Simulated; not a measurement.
System: HgF₂, space group Fm-3m (No. 225).

Structure:
```yaml
crystal:
  lattice:
    - [0.00000, 2.77000, 2.77000]
    - [2.77000, 0.00000, 2.77000]
    - [2.77000, 2.77000, 0.00000]
  atoms:
    - { symbol: Hg, position: [0.00000, 0.00000, 0.00000] }
    - { symbol: F, position: [0.75000, 0.75000, 0.75000] }
    - { symbol: F, position: [0.25000, 0.25000, 0.25000] }
```

Computed with an electronic-structure code: Born effective charges by linear response at the zone centre, in units of the proton charge, Cartesian axes of the given cell; plane-wave DFT, no spin polarisation. Level: PBE.

k mesh 8×8×8; occupations fixed; potentials built-in PAW; wave cutoff 420 eV; density cutoff 1680 eV; program settings xc grid level 2, xc grid task dfpt_response.

Predict the mean Born effective charge of each atom. The cases: Hg; F 1; F 2.

The largest in size is that of Hg, 2.73 e, and the charges add up to 0.00 e. The charges are isotropic.

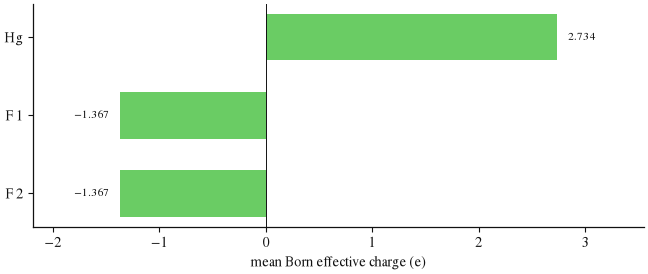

Note: spin-orbit coupling left out, heavy elements.

The PBE phonon run behind this took 32 s of wall time on 2 threads of Intel Xeon Platinum 8488C (Sapphire Rapids), with a peak memory of 0.73 GiB. The host was shared, so the time is rough. The program was a development build.
